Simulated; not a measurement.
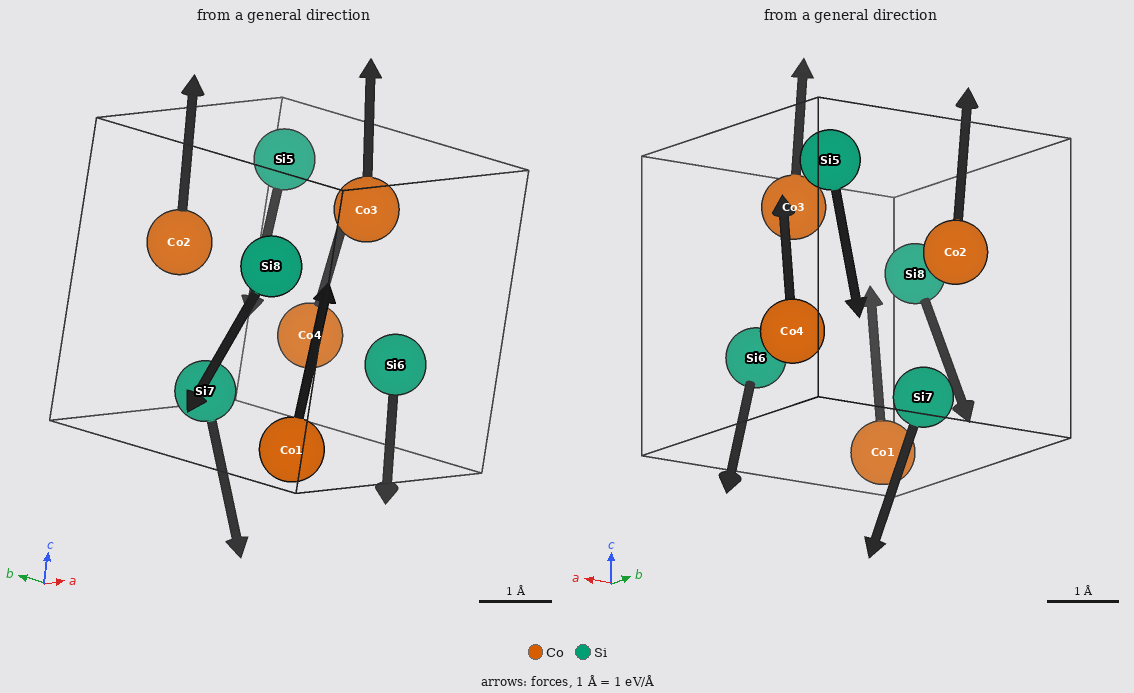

View from two general directions, drawn as a spheres-only model. The simulation cell is outlined; an atom on or near a face, edge or corner is repeated at each equivalent position. The arrows are the computed forces on the atoms.

System: CoSi. Level of theory and settings: DFT PBEsol, scalar-relativistic, plane waves, PAW, a basis cut at 420 eV, 10×10×10 k-mesh, Gaussian smearing of 0.15 eV, no spin polarisation (a spin-restricted run, not always the ground state).

### Could this be the end point of a relaxation?

No. The atoms still feel forces of up to about 2 eV/Å, far above a usual threshold of 0.01 to 0.03 eV/Å.

### How large is the mean force on each element?

Mean magnitudes: about Co 1.9 eV/Å, Si 2 eV/Å.

It derives from a structure as deposited in the Crystallography Open Database. The cell was then strained or its atoms displaced on purpose. It went into a calculation with the program.

Run time: the PBEsol single point behind this (8 atoms in its input) took 20 s on 2 threads of AMD EPYC 9R45 (Zen 5), with a peak memory of 1.1 GiB. The host was shared, and the program was a development build.
